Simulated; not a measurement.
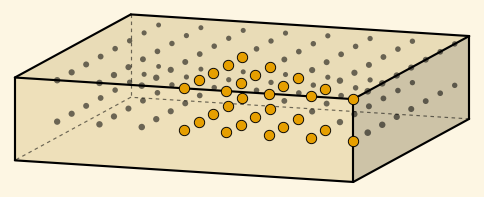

The Γ-centred 8×8×2 k-point mesh of a calculation on AlInAs2 (DFT PBE, scalar-relativistic, plane waves, PAW), folded into the first Brillouin zone of the 12-atom cell that was run; each point of the zone's surface is drawn once. One point of each star is marked in colour. Space group P-4m2.

```
CELL_PARAMETERS angstrom
4.21295 0.00000 0.00000
0.00000 4.21295 0.00000
0.00000 0.00000 17.87401
ATOMIC_POSITIONS crystal
Al 0.00000 0.00000 0.00000
Al 0.50000 0.50000 0.16667
As 0.00000 0.50000 0.08333
As 0.50000 0.00000 0.25000
Al 0.00000 0.00000 0.33333
In 0.50000 0.50000 0.50000
As 0.00000 0.50000 0.41667
As 0.50000 0.00000 0.58333
In 0.00000 0.00000 0.66667
In 0.50000 0.50000 0.83333
As 0.00000 0.50000 0.75000
As 0.50000 0.00000 0.91667
```

Q: To how many irreducible points do the crystal's point group and time reversal reduce the mesh (magnetic order left aside)?

A: 30 of 128.

Q: List one member of each star with its weight, in the reciprocal vectors of this cell.

A:
```tsv
k₁	k₂	k₃	weight
0	0	0	1
0	0	1/2	1
1/8	0	0	4
1/8	0	1/2	4
1/8	1/8	0	4
1/8	1/8	1/2	4
1/4	0	0	4
1/4	0	1/2	4
1/4	1/8	0	8
1/4	1/8	1/2	8
1/4	1/4	0	4
1/4	1/4	1/2	4
3/8	0	0	4
3/8	0	1/2	4
3/8	1/8	0	8
3/8	1/8	1/2	8
3/8	1/4	0	8
3/8	1/4	1/2	8
1/2	0	0	2
1/2	0	1/2	2
1/2	1/8	0	4
1/2	1/8	1/2	4
3/8	3/8	0	4
3/8	3/8	1/2	4
1/2	1/4	0	4
1/2	1/4	1/2	4
1/2	3/8	0	4
1/2	3/8	1/2	4
1/2	1/2	0	1
1/2	1/2	1/2	1
```

Q: How fine is the mesh?

A: Spacing |bᵢ|/nᵢ = 0.186, 0.186, 0.176 1/Å (2π included).

Time and hardware: a run of the PBE cell relaxation behind this (12 atoms in its input) took 2.1 min (wall time) on 2 threads of Intel Xeon 6975P-C (Granite Rapids), with a peak memory of 1 GiB. Launch command: `dft run input.yaml --threads 2 --pin off --max-ram 5120MiB --backend cpu --events-out ev --progress --plain --runs-dir out`. The host was shared, and the program was a development build.
